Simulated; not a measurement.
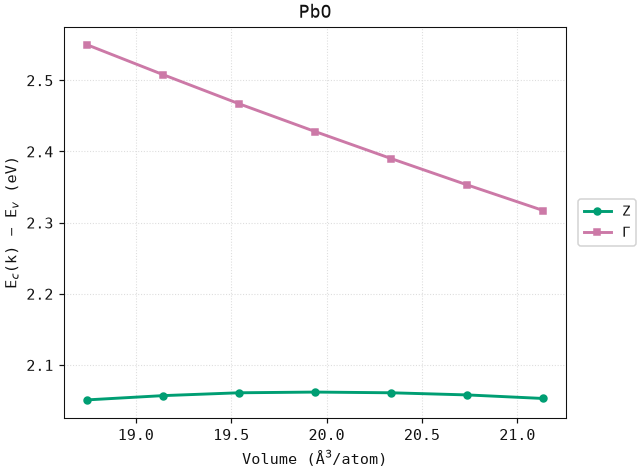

Lowest conduction level at each named k point, counted from the valence-band top at Γ.

System: PbO, space group P4/nmm, 4 atoms in the cell. The cell is scaled at fixed shape and fractional positions. At 19.94 Å³/atom, a = 3.990 Å, c = 5.010 Å (tetragonal axes). PBE, built-in PAW, no spin polarisation, no spin-orbit coupling, 7×7×6 k mesh, 420 eV cutoff, Fermi-Dirac smearing of 0.05 eV.

### How does each level move from 18.74 Å³/atom to 21.14 Å³/atom?

Z stays within 0.01 eV and Γ falls by 0.23 eV.

### What are the deformation potentials dE/d ln V?

Straight lines against ln V have slopes of 0.0 eV at Z and −1.9 eV at Γ.

### Which of these conduction levels is lowest, and does that change?

The lowest is the one at Z, over the whole range.

The values:
| volume | Z (eV) | Γ (eV) |
| --- | --- | --- |
| 18.74 Å³/atom | 2.05 | 2.55 |
| 19.14 Å³/atom | 2.06 | 2.51 |
| 19.54 Å³/atom | 2.06 | 2.47 |
| 19.94 Å³/atom | 2.06 | 2.43 |
| 20.34 Å³/atom | 2.06 | 2.39 |
| 20.74 Å³/atom | 2.06 | 2.35 |
| 21.14 Å³/atom | 2.05 | 2.32 |

The smallest gap on the k mesh is 1.30, 1.34, 1.38, 1.41, 1.44, 1.46 and 1.49 eV in turn; it lies up to 0.75 eV under the lowest value plotted. Spin-orbit coupling is left out, which matters for Pb. A mesh with an odd division misses points of the zone boundary, where a smaller gap can lie.

Wall-clock times with 4 atoms in the input: PBE single point (6 runs), 1.4 to 1.9 s each; PBE band structure, 4.3 s. They ran on 2 threads of Intel Xeon Platinum 8488C (Sapphire Rapids). Launch command: `dft run input.yaml --threads 2 --pin off --max-ram 5632MiB --backend cpu --events-out ev --progress --plain --runs-dir out`. This isn't a like-for-like benchmark. The hosts were shared, and the program was a development build.
